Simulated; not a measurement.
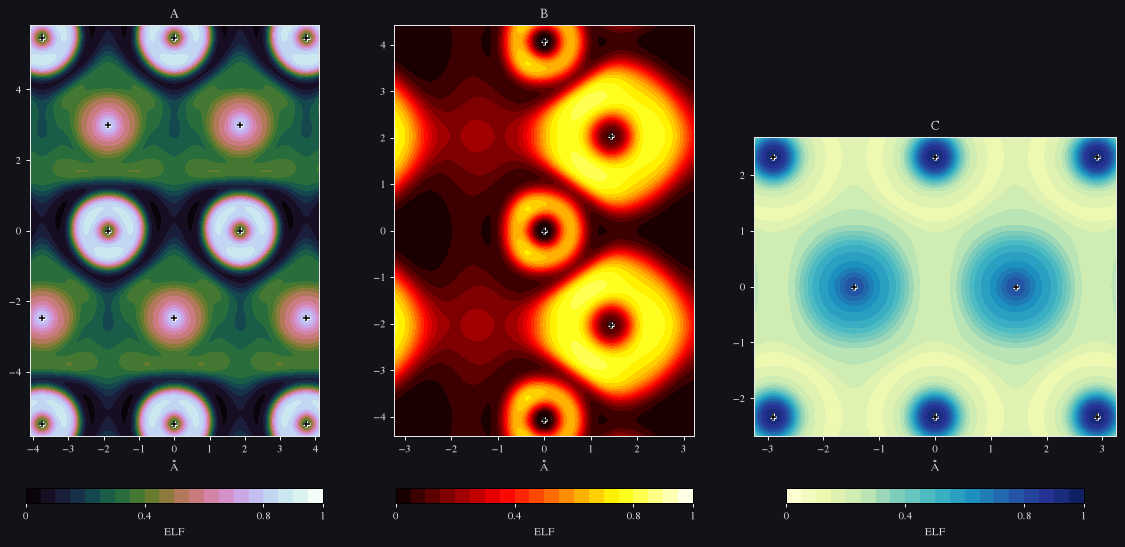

The ELF of 3 systems, each on a plane through atoms (crosses mark nuclei in the plane).

Theory: DFT, r2SCAN, PAW with the program's default frozen-core files, scalar-relativistic.

System 1: CuAu, the (011) plane of the conventional cell. Space group P4/mmm; a cell that goes back to a database of computed crystals (as listed there, or changed since), not necessarily the ambient phase; computed pressure about −7 GPa in this cell; computed without spin polarisation.

```
Cu Au
1.0
     2.89744    0.00000    0.00000
     0.00000    2.89744    0.00000
     0.00000    0.00000    3.64033
Cu Au
1 1
Direct
  0.50000 0.50000 0.50000
  0.00000 0.00000 0.00000
```

System 2: TiSe, the (101) plane of the conventional cell. Space group F-43m; computed without spin polarisation.

```cif
data_structure
_symmetry_space_group_name_H-M 'P 1'
_symmetry_Int_Tables_number 1
_cell_length_a 5.7536
_cell_length_b 5.7536
_cell_length_c 5.7536
_cell_angle_alpha 90.000
_cell_angle_beta 90.000
_cell_angle_gamma 90.000
_cell_volume 190.47
loop_
_atom_site_label
_atom_site_type_symbol
_atom_site_fract_x
_atom_site_fract_y
_atom_site_fract_z
_atom_site_occupancy
Ti1 Ti 0.50000 0.50000 0.00000 1
Ti2 Ti 0.00000 0.50000 0.50000 1
Ti3 Ti 0.00000 0.00000 0.00000 1
Ti4 Ti 0.50000 0.00000 0.50000 1
Se1 Se 0.25000 0.75000 0.25000 1
Se2 Se 0.75000 0.75000 0.75000 1
Se3 Se 0.75000 0.25000 0.25000 1
Se4 Se 0.25000 0.25000 0.75000 1
```

System 3: YAu, the (001) plane of the conventional cell. Space group Cmcm; a cell that goes back to a database of computed crystals (as listed there, or changed since), not necessarily the ambient phase.

```
Y Au
1.0
     3.74598    0.00000    0.00000
     0.00000   10.94404    0.00000
     0.00000    0.00000    4.64123
Y Au
4 4
Direct
  0.00000 0.13845 0.75000
  0.50000 0.63845 0.75000
  0.00000 0.86155 0.25000
  0.50000 0.36155 0.25000
  0.00000 0.41288 0.75000
  0.50000 0.91288 0.75000
  0.00000 0.58712 0.25000
  0.50000 0.08712 0.25000
```

Q: Which map belongs to which system?

A: Panel A is system 3, YAu: the plane holds Y and Au. Y–Au (3.00 Å): the ELF is about 0.30 at the midpoint. Panel B is system 2, TiSe: the plane holds Ti and Se. Ti–Se (2.49 Å): the ELF is about 0.55 at the midpoint. Panel C is system 1, CuAu: the plane holds Cu and Au. Cu–Au (2.74 Å): the ELF is about 0.25 at the midpoint: no localised pair shows between them.

Timing: 3 timed runs behind this (inputs of 2 to 4 atoms) needed 22 to 95 s of wall time each, on one thread (processor not recorded). Launch command of the longest: `dft run input.yaml --threads 1 --pin off --max-ram 4096MiB --backend cpu --events-out ev --progress --plain --runs-dir out`. The program was a development build.
